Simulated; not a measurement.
**Field-gradient calculation of HfSi47 (part 2 of 2)**

Continued. System: HfSi47 (defect cell, 48 atoms in the cell). Method: DFT, PBE, plane waves, PAW, no spin polarisation; cutoff 420 eV, 3×2×2 k-mesh, Fermi–Dirac smearing of 0.01 eV. The structure derives from an entry of the Crystallography Open Database.

**Output, continued**
```
  k-point 0: bands = ["-44.7598", "-14.0338", "-14.0170", "-13.9683", "-1.5238", "0.4430", "0.4924", "0.5635", "0.6812", "1.3922", "1.4141", "2.0439", "2.0775", "2.4477", "2.5841", "2.6251", "2.7216", "3.3110", "3.4618", "3.5153", "3.5843", "3.9599", "4.1291", "4.2453", "4.2613", "4.7335", "4.8264", "5.2162", "5.2263", "5.2288", "5.2318", "5.2411", "5.2437", "5.2477", "6.2346", "6.3954", "6.4242", "6.4979", "6.5519", "6.5988", "6.6819", "6.8145", "6.9208", "7.0715", "7.8186", "8.0134", "8.2860", "8.3320", "8.4149", "8.4489", "8.5349", "8.5602", "8.7268", "8.7561", "8.8694", "8.9535", "9.0796", "9.2122", "9.2518", "9.3790", "9.4144", "9.5901", "9.6641", "9.8016", "9.8457", "10.0465", "10.2433", "10.4443", "10.9757", "11.0135", "11.1951", "11.3466", "11.4530", "11.6189", "11.6381", "11.8085", "11.8102", "12.2557", "12.2645", "12.4177", "12.7165", "12.7452", "12.8660", "12.9414", "13.4892", "13.7669", "13.7672", "13.8120", "13.8794", "14.0039", "14.0974", "14.1616", "14.2255", "14.2350", "14.2755", "14.4341", "14.5077", "14.5920", "14.6981", "14.7966", "14.8432", "14.9238", "15.3631", "15.4221", "15.6850", "15.7301", "15.7829", "15.9784", "16.1214", "16.2983", "16.4150", "16.5190", "16.5556", "16.6804", "16.7646", "16.8128", "16.9626", "17.0133", "17.0720", "17.1774", "17.2673", "17.3818", "17.6817", "17.8175", "17.8418", "18.0804", "18.2256", "18.4473", "18.6093", "18.7913", "18.8325", "18.8748", "18.9309", "18.9632", "19.0526", "19.1621", "19.2256", "19.3367", "19.5133", "19.5172", "19.5687", "19.7304", "19.7704", "19.8467", "19.9585", "19.9910", "20.0429", "20.3990", "20.6183", "20.6995", "20.8821", "21.2156", "21.2981", "21.5351", "21.5593"]
  k-point 1: bands = ["-44.7598", "-14.0338", "-14.0170", "-13.9683", "-1.0519", "-0.9258", "0.9201", "0.9684", "1.0888", "1.1221", "1.8039", "1.8476", "1.9965", "2.0139", "2.4645", "2.4975", "2.7123", "2.7445", "3.2025", "3.3125", "4.9668", "4.9882", "5.0204", "5.0472", "5.0677", "5.1639", "5.1792", "5.2134", "5.2268", "5.2344", "5.2700", "5.2849", "5.3001", "5.3557", "5.4152", "5.8129", "6.0101", "6.0643", "6.0757", "6.4384", "6.5080", "6.6631", "6.6825", "6.7796", "6.8281", "6.8706", "6.9813", "6.9981", "7.0911", "7.6143", "7.6604", "8.7751", "8.8037", "9.0165", "9.1850", "9.3502", "9.3611", "9.4275", "9.7821", "10.3221", "10.3667", "10.5004", "10.6418", "10.6861", "10.7957", "10.8974", "10.9377", "10.9473", "10.9550", "11.0315", "11.3915", "11.4111", "11.5885", "12.0737", "12.1083", "12.2551", "12.2721", "12.5525", "12.5600", "12.6747", "12.7843", "12.8922", "13.0030", "13.0643", "13.1049", "13.1868", "13.3007", "13.6082", "13.6830", "13.6948", "13.7128", "13.8877", "13.8953", "13.9267", "14.0592", "14.1525", "14.4278", "14.5081", "14.5178", "14.7297", "14.7811", "14.8534", "15.0465", "15.1564", "15.1721", "15.3752", "15.4576", "15.4874", "15.6271", "15.8344", "16.1014", "16.2017", "16.2500", "16.2946", "16.4696", "16.5496", "16.5706", "16.8805", "16.9018", "17.0512", "17.1844", "17.2399", "17.3782", "17.5410", "17.9667", "18.0314", "18.0857", "18.2640", "18.3575", "18.4046", "18.5890", "18.8647", "18.8802", "19.0513", "19.3333", "19.4719", "19.4882", "19.5111", "19.5327", "19.7090", "19.7196", "19.8563", "19.9735", "20.0089", "20.0859", "20.1889", "20.2754", "20.5907", "20.7720", "20.8817", "21.2502", "21.2573", "21.4177", "21.7410", "21.8333"]
  k-point 2: bands = ["-44.7598", "-14.0338", "-14.0170", "-13.9683", "-1.0678", "-0.9510", "0.9783", "1.0400", "1.0695", "1.1342", "1.2304", "1.4074", "2.5191", "2.5574", "2.9411", "3.0244", "3.1520", "3.2933", "3.3511", "3.4344", "3.8817", "3.9305", "4.4386", "4.5542", "4.6346", "4.7035", "4.8661", "4.9901", "5.1594", "5.2143", "5.2219", "5.2239", "5.2375", "5.2570", "5.2578", "5.2848", "5.2977", "5.7166", "5.8933", "6.1041", "6.1377", "7.0698", "7.1651", "7.1843", "7.4003", "7.7649", "7.7812", "8.7799", "8.9588", "9.0624", "9.1343", "9.2768", "9.2923", "9.2982", "9.3544", "9.5671", "9.5957", "9.7888", "9.8633", "9.9852", "10.0283", "10.0544", "10.1340", "10.2458", "10.4155", "10.5676", "10.5824", "10.6732", "10.8759", "10.9577", "11.0564", "11.2050", "11.4025", "11.4740", "11.7010", "11.7691", "11.8978", "12.0487", "12.1075", "12.1260", "12.1760", "12.2199", "12.2542", "12.3471", "12.4766", "12.5996", "12.6122", "12.6421", "12.6534", "12.7250", "12.7682", "13.1123", "13.3503", "13.4712", "13.5274", "14.0047", "14.4159", "15.0129", "15.0678", "15.3367", "15.4371", "15.6098", "15.6810", "15.9093", "16.2879", "16.3050", "16.5122", "16.5371", "16.7321", "16.7736", "16.8577", "16.8760", "16.9082", "17.1736", "17.2777", "17.5000", "17.5748", "17.6004", "17.8108", "17.8611", "17.9600", "18.0484", "18.1770", "18.3122", "18.3161", "18.3755", "18.4093", "18.4649", "18.4651", "18.5198", "18.5377", "18.6064", "18.7193", "18.7525", "18.8313", "18.8339", "18.8968", "18.9349", "19.1806", "19.2472", "19.4373", "19.5088", "19.5169", "19.9212", "19.9613", "20.0605", "20.1242", "20.1736", "20.3299", "20.4849", "20.6570", "20.6579", "20.7973", "20.8080", "21.0914"]
  k-point 7: bands = ["-44.7598", "-14.0339", "-14.0170", "-13.9683", "-0.6011", "-0.4730", "0.1362", "0.2462", "0.2942", "0.5567", "1.9035", "2.0620", "2.3404", "2.4908", "2.5754", "2.7313", "3.6016", "3.6041", "3.9324", "4.0615", "4.2654", "4.3342", "4.3604", "4.4223", "4.5840", "4.7777", "5.0760", "5.2167", "5.2243", "5.2262", "5.2291", "5.2354", "5.2432", "5.2567", "5.4585", "6.0153", "6.0660", "6.3678", "6.4202", "6.4985", "6.6548", "6.6970", "6.7100", "6.9264", "7.1975", "7.3468", "7.4668", "7.4871", "7.8946", "7.9508", "8.0668", "8.2417", "8.2798", "8.3525", "8.4886", "8.5328", "8.7695", "8.9703", "9.1931", "9.8059", "10.0469", "10.1068", "10.2690", "10.6229", "10.6747", "10.9505", "11.0346", "11.1374", "11.2408", "11.3568", "11.4015", "11.4566", "11.6678", "11.6841", "11.8645", "12.1190", "12.1213", "12.2129", "12.3089", "12.3993", "12.6414", "12.7237", "12.7772", "13.1710", "13.2069", "13.3399", "13.4981", "13.5002", "13.5361", "13.6321", "13.7816", "13.8306", "13.9423", "14.0008", "14.2712", "14.6029", "14.6644", "14.7429", "14.7712", "14.9236", "15.0391", "15.1625", "15.2303", "15.4990", "15.6379", "15.7279", "15.8352", "16.1389", "16.2421", "16.4094", "16.4966", "16.6007", "16.6250", "16.7547", "16.7954", "16.8727", "17.2104", "17.2127", "17.4916", "17.5728", "17.6752", "17.7952", "17.8090", "17.8624", "18.0517", "18.0970", "18.3331", "18.4897", "18.5906", "18.7575", "18.8334", "18.9257", "19.1637", "19.2420", "19.3088", "19.3161", "19.4683", "19.5018", "19.5833", "19.6362", "19.6448", "19.7892", "19.8104", "19.9458", "19.9774", "20.0572", "20.1322", "20.2253", "20.3224", "20.3921", "20.6360", "20.6511", "20.7809", "20.8349", "20.8598"]
--- Löwdin populations: 48 sites ---
  site symbol       q [e]
     0     Hf     26.6862
     1     Si      3.8562
     2     Si      3.8029
     3     Si      3.8627
     4     Si      3.8729
     5     Si      3.8586
     6     Si      3.8103
     7     Si      3.8570
     8     Si      3.8022
     9     Si      3.8597
    10     Si      3.7880
    11     Si      3.8582
    12     Si      3.8820
    13     Si      3.8539
    14     Si      3.8822
    15     Si      3.8452
    16     Si      3.8097
    17     Si      3.8636
    18     Si      3.8542
    19     Si      3.8335
    20     Si      3.8701
    21     Si      3.8534
    22     Si      3.7971
    23     Si      3.8549
    24     Si      3.8050
    25     Si      3.8050
    26     Si      3.8085
    27     Si      3.8085
    28     Si      3.8548
    29     Si      3.8548
    30     Si      3.8522
    31     Si      3.8522
    32     Si      3.8499
    33     Si      3.8499
    34     Si      3.8609
    35     Si      3.8609
    36     Si      3.8594
    37     Si      3.8594
    38     Si      3.8499
    39     Si      3.8499
    40     Si      3.8097
    41     Si      3.8097
    42     Si      3.8664
    43     Si      3.8664
    44     Si      3.8726
    45     Si      3.8726
    46     Si      3.8582
    47     Si      3.8582
  spilling = 0.030795 (of n_electrons = 214.000000)
```

**File populations.tsv**
```
# site	symbol	l	j	q
# orbitals = lowdin
# n_electrons = 214.000000
# spilling = 0.030795
0	Hf	0_5S	-	1.898330
0	Hf	0_6S	-	0.513930
0	Hf	1_5P	-	5.945304
0	Hf	2_5D	-	4.359861
0	Hf	3_4F	-	13.968737
1	Si	0_3S	-	1.211137
1	Si	1_3P	-	2.645064
2	Si	0_3S	-	1.174573
2	Si	1_3P	-	2.628294
3	Si	0_3S	-	1.241787
3	Si	1_3P	-	2.620928
4	Si	0_3S	-	1.243429
4	Si	1_3P	-	2.629471
5	Si	0_3S	-	1.247101
5	Si	1_3P	-	2.611450
6	Si	0_3S	-	1.173417
6	Si	1_3P	-	2.636842
7	Si	0_3S	-	1.240270
7	Si	1_3P	-	2.616752
8	Si	0_3S	-	1.180906
8	Si	1_3P	-	2.621299
9	Si	0_3S	-	1.244309
9	Si	1_3P	-	2.615411
10	Si	0_3S	-	1.181016
10	Si	1_3P	-	2.606966
11	Si	0_3S	-	1.242787
11	Si	1_3P	-	2.615411
12	Si	0_3S	-	1.243538
12	Si	1_3P	-	2.638420
13	Si	0_3S	-	1.237090
13	Si	1_3P	-	2.616810
14	Si	0_3S	-	1.236884
14	Si	1_3P	-	2.645344
15	Si	0_3S	-	1.224728
15	Si	1_3P	-	2.620513
16	Si	0_3S	-	1.180982
16	Si	1_3P	-	2.628741
17	Si	0_3S	-	1.241236
17	Si	1_3P	-	2.622317
18	Si	0_3S	-	1.223424
18	Si	1_3P	-	2.630728
19	Si	0_3S	-	1.231029
19	Si	1_3P	-	2.602477
20	Si	0_3S	-	1.241469
20	Si	1_3P	-	2.628630
21	Si	0_3S	-	1.238028
21	Si	1_3P	-	2.615403
22	Si	0_3S	-	1.178109
22	Si	1_3P	-	2.619014
23	Si	0_3S	-	1.242919
23	Si	1_3P	-	2.611974
24	Si	0_3S	-	1.173810
24	Si	1_3P	-	2.631224
25	Si	0_3S	-	1.173810
25	Si	1_3P	-	2.631224
26	Si	0_3S	-	1.180319
26	Si	1_3P	-	2.628200
27	Si	0_3S	-	1.180319
27	Si	1_3P	-	2.628200
28	Si	0_3S	-	1.229604
28	Si	1_3P	-	2.625178
29	Si	0_3S	-	1.229604
29	Si	1_3P	-	2.625178
30	Si	0_3S	-	1.231930
30	Si	1_3P	-	2.620307
31	Si	0_3S	-	1.231930
31	Si	1_3P	-	2.620307
32	Si	0_3S	-	1.219465
32	Si	1_3P	-	2.630470
33	Si	0_3S	-	1.219465
33	Si	1_3P	-	2.630470
34	Si	0_3S	-	1.241927
34	Si	1_3P	-	2.618962
35	Si	0_3S	-	1.241927
35	Si	1_3P	-	2.618962
36	Si	0_3S	-	1.225428
36	Si	1_3P	-	2.634011
37	Si	0_3S	-	1.225428
37	Si	1_3P	-	2.634011
38	Si	0_3S	-	1.229389
38	Si	1_3P	-	2.620509
39	Si	0_3S	-	1.229389
39	Si	1_3P	-	2.620509
40	Si	0_3S	-	1.180212
40	Si	1_3P	-	2.629526
41	Si	0_3S	-	1.180212
41	Si	1_3P	-	2.629526
42	Si	0_3S	-	1.244066
42	Si	1_3P	-	2.622329
43	Si	0_3S	-	1.244066
43	Si	1_3P	-	2.622329
44	Si	0_3S	-	1.226477
44	Si	1_3P	-	2.646076
45	Si	0_3S	-	1.226477
45	Si	1_3P	-	2.646076
46	Si	0_3S	-	1.246549
46	Si	1_3P	-	2.611626
47	Si	0_3S	-	1.246549
47	Si	1_3P	-	2.611626
```

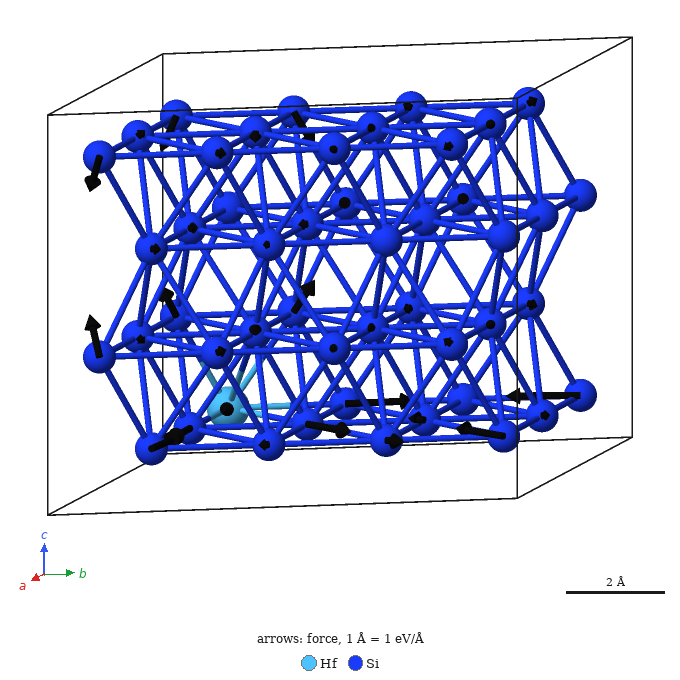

Forces on the atoms as black arrows (ball-and-stick view of the cell of the calculation, seen slightly off an axis); the smallest are left out. The largest act on Si7 (1.54 eV/Å); Si3 (1.47 eV/Å); Si17 (1.36 eV/Å); Si23 (1.33 eV/Å), among others. Atoms are counted from 1 in the order of the input and aren't labelled in the picture. The geometry is not a stationary point of this energy.

This output came from the following input.

**Input**
```yaml
crystal:
  lattice:
    - [7.332, 0.0, 0.0]
    - [-4.888, 8.4662643472, 0.0]
    - [0.0, 0.0, 8.304]
  atoms:
    - { symbol: Hf, position: [0.1111111111, 0.1666666667, 0.125] }
    - { symbol: Si, position: [0.1111111111, 0.1666666667, 0.625] }
    - { symbol: Si, position: [0.1111111111, 0.4166666667, 0.125] }
    - { symbol: Si, position: [0.1111111111, 0.4166666667, 0.625] }
    - { symbol: Si, position: [0.1111111111, 0.6666666667, 0.125] }
    - { symbol: Si, position: [0.1111111111, 0.6666666667, 0.625] }
    - { symbol: Si, position: [0.1111111111, 0.9166666667, 0.125] }
    - { symbol: Si, position: [0.1111111111, 0.9166666667, 0.625] }
    - { symbol: Si, position: [0.4444444444, 0.1666666667, 0.125] }
    - { symbol: Si, position: [0.4444444444, 0.1666666667, 0.625] }
    - { symbol: Si, position: [0.4444444444, 0.4166666667, 0.125] }
    - { symbol: Si, position: [0.4444444444, 0.4166666667, 0.625] }
    - { symbol: Si, position: [0.4444444444, 0.6666666667, 0.125] }
    - { symbol: Si, position: [0.4444444444, 0.6666666667, 0.625] }
    - { symbol: Si, position: [0.4444444444, 0.9166666667, 0.125] }
    - { symbol: Si, position: [0.4444444444, 0.9166666667, 0.625] }
    - { symbol: Si, position: [0.7777777778, 0.1666666667, 0.125] }
    - { symbol: Si, position: [0.7777777778, 0.1666666667, 0.625] }
    - { symbol: Si, position: [0.7777777778, 0.4166666667, 0.125] }
    - { symbol: Si, position: [0.7777777778, 0.4166666667, 0.625] }
    - { symbol: Si, position: [0.7777777778, 0.6666666667, 0.125] }
    - { symbol: Si, position: [0.7777777778, 0.6666666667, 0.625] }
    - { symbol: Si, position: [0.7777777778, 0.9166666667, 0.125] }
    - { symbol: Si, position: [0.7777777778, 0.9166666667, 0.625] }
    - { symbol: Si, position: [0.2222222222, 0.0833333333, 0.375] }
    - { symbol: Si, position: [0.2222222222, 0.0833333333, 0.875] }
    - { symbol: Si, position: [0.2222222222, 0.3333333333, 0.375] }
    - { symbol: Si, position: [0.2222222222, 0.3333333333, 0.875] }
    - { symbol: Si, position: [0.2222222222, 0.5833333333, 0.375] }
    - { symbol: Si, position: [0.2222222222, 0.5833333333, 0.875] }
    - { symbol: Si, position: [0.2222222222, 0.8333333333, 0.375] }
    - { symbol: Si, position: [0.2222222222, 0.8333333333, 0.875] }
    - { symbol: Si, position: [0.5555555556, 0.0833333333, 0.375] }
    - { symbol: Si, position: [0.5555555556, 0.0833333333, 0.875] }
    - { symbol: Si, position: [0.5555555556, 0.3333333333, 0.375] }
    - { symbol: Si, position: [0.5555555556, 0.3333333333, 0.875] }
    - { symbol: Si, position: [0.5555555556, 0.5833333333, 0.375] }
    - { symbol: Si, position: [0.5555555556, 0.5833333333, 0.875] }
    - { symbol: Si, position: [0.5555555556, 0.8333333333, 0.375] }
    - { symbol: Si, position: [0.5555555556, 0.8333333333, 0.875] }
    - { symbol: Si, position: [0.8888888889, 0.0833333333, 0.375] }
    - { symbol: Si, position: [0.8888888889, 0.0833333333, 0.875] }
    - { symbol: Si, position: [0.8888888889, 0.3333333333, 0.375] }
    - { symbol: Si, position: [0.8888888889, 0.3333333333, 0.875] }
    - { symbol: Si, position: [0.8888888889, 0.5833333333, 0.375] }
    - { symbol: Si, position: [0.8888888889, 0.5833333333, 0.875] }
    - { symbol: Si, position: [0.8888888889, 0.8333333333, 0.375] }
    - { symbol: Si, position: [0.8888888889, 0.8333333333, 0.875] }
kpoints:
  mp_grid: { grid: [3, 2, 2] }
scf:
  occupations: { method: fermi_dirac, width: 0.01 }
  algorithm: direct_min
hamiltonian:
  xc: pbe
  pseudopotentials: { kind: paw }
output:
  forces: true
  stress: true
  populations: true
  efg: { quadrupole_moments_barn: { Hf: 3.365 }, contact_densities: true }
```

Run as:
```bash
dft run input.yaml --threads 1 --pin off --max-ram 3072MiB --backend cpu --events-out ev --progress --plain --runs-dir out
```

**Results in brief**

```tsv
quantity	value
outcome	converged
electrons treated	214
free energy	−45559.5989 eV
Fermi energy	15.918 eV
pressure	53.89 GPa
field gradient V_zz (10²¹ V/m²)	Hf 6.77, Si −0.36, Si −2.64, Si 0.68, Si −0.98, Si 0.67, Si −2.88, Si −0.62 (the first 8 of 48 sites)
largest force (length of the vector)	1.538 eV/Å
hardware	1 thread of Intel Xeon @ 2.50GHz (Skylake/Cascade Lake), 64 GiB of memory available, shared host
wall time	4.5 min
peak memory	1.9 GiB
```

**Remarks**

Settings noted for this run: scf.algorithm = "direct_min". Warnings of the run: the field gradients leave out spin–orbit coupling. Spin–orbit coupling is left out, which matters for Hf.
